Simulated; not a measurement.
System: Ba2YCu4O8.

```cif
data_structure
_symmetry_space_group_name_H-M 'P 1'
_symmetry_Int_Tables_number 1
_cell_length_a 3.8451
_cell_length_b 26.7777
_cell_length_c 3.8234
_cell_angle_alpha 90.000
_cell_angle_beta 90.000
_cell_angle_gamma 90.000
_cell_volume 393.67
loop_
_atom_site_label
_atom_site_type_symbol
_atom_site_fract_x
_atom_site_fract_y
_atom_site_fract_z
_atom_site_occupancy
Ba1 Ba 0.00000 0.63585 0.50000 1
Ba2 Ba 0.50000 0.13585 0.50000 1
Ba3 Ba 0.00000 0.36415 0.50000 1
Ba4 Ba 0.50000 0.86415 0.50000 1
Y1 Y 0.00000 0.50000 0.50000 1
Y2 Y 0.50000 0.00000 0.50000 1
Cu1 Cu 0.00000 0.21273 0.00000 1
Cu2 Cu 0.50000 0.71273 0.00000 1
Cu3 Cu 0.00000 0.78727 0.00000 1
Cu4 Cu 0.50000 0.28727 0.00000 1
Cu5 Cu 0.00000 0.06219 0.00000 1
Cu6 Cu 0.50000 0.56219 0.00000 1
Cu7 Cu 0.00000 0.93781 0.00000 1
Cu8 Cu 0.50000 0.43781 0.00000 1
O1 O 0.00000 0.14462 0.00000 1
O2 O 0.50000 0.64462 0.00000 1
O3 O 0.00000 0.85538 0.00000 1
O4 O 0.50000 0.35538 0.00000 1
O5 O 0.00000 0.05286 0.50000 1
O6 O 0.50000 0.55286 0.50000 1
O7 O 0.00000 0.94714 0.50000 1
O8 O 0.50000 0.44714 0.50000 1
O9 O 0.00000 0.55280 0.00000 1
O10 O 0.50000 0.05280 0.00000 1
O11 O 0.00000 0.44720 0.00000 1
O12 O 0.50000 0.94720 0.00000 1
O13 O 0.00000 0.71742 0.00000 1
O14 O 0.50000 0.21742 0.00000 1
O15 O 0.00000 0.28258 0.00000 1
O16 O 0.50000 0.78258 0.00000 1
```

Space group Cmmm.

These are results of an electronic-structure code, DFT PBEsol, spin-orbit coupling, plane waves, PAW, not measurements.

**Predict the valence pseudo-density and electron localisation function between the atoms.**

Cu–O (1.82 Å): the density is about 0.91 e/Å³ at the midpoint; the ELF peaks at about 0.75 in the valence shell of O, 0.6 Å from its nucleus, and is about 0.30 at the midpoint: no localised pair shows between them.
Y–O (2.38 Å): the density is about 0.35 e/Å³ at the midpoint; the ELF peaks at about 0.85 in the valence shell of O, 0.6 Å from its nucleus, and drops to about 0.15 between the two atoms; no localised pair shows between them.
Cu–O (1.87 Å): ρ at the midpoint is about 0.81 e/Å³; the ELF peaks at about 0.85 in the valence shell of O, 0.6 Å from its nucleus, and is about 0.25 at the midpoint; no shared electron pair shows on this line.
Cu–O (1.93 Å): ρ is about 0.69 e/Å³ halfway; the ELF peaks at about 0.75 in the valence shell of O, 0.6 Å from its nucleus, and is about 0.20 at the midpoint (no shared electron pair shows on this line).

**Does the calculation give a band gap?**

It has no gap at the Fermi level in this calculation; for some compounds with open d or f shells that is a failure of the functional, or of the magnetic order tried, and not a property.

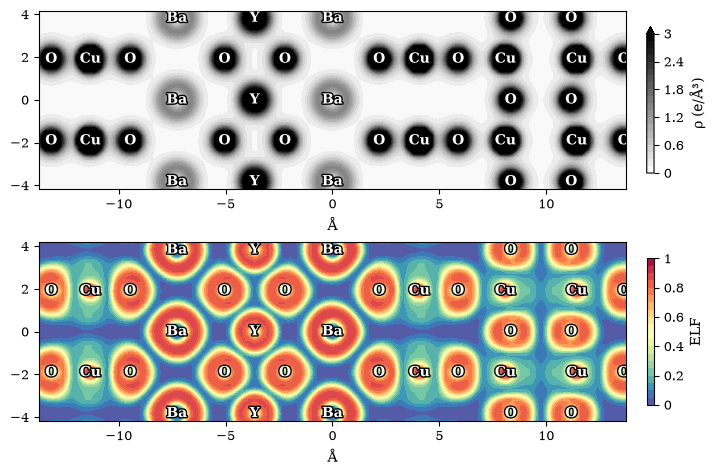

Computed valence pseudo-density and electron localisation function on the (100) plane of the conventional cell, in this order. 

Time and hardware: the PBEsol single point with spin-orbit coupling behind this (15 atoms in its input) needed 14 min (wall time) on 8 threads of Arm Neoverse V2, with a peak memory of 11 GiB. The command was `dft run input.yaml --threads 8 --pin off --max-ram 22528MiB --backend cpu --events-out ev --progress --plain --runs-dir out`. The host was shared with other jobs. The program was a development build.
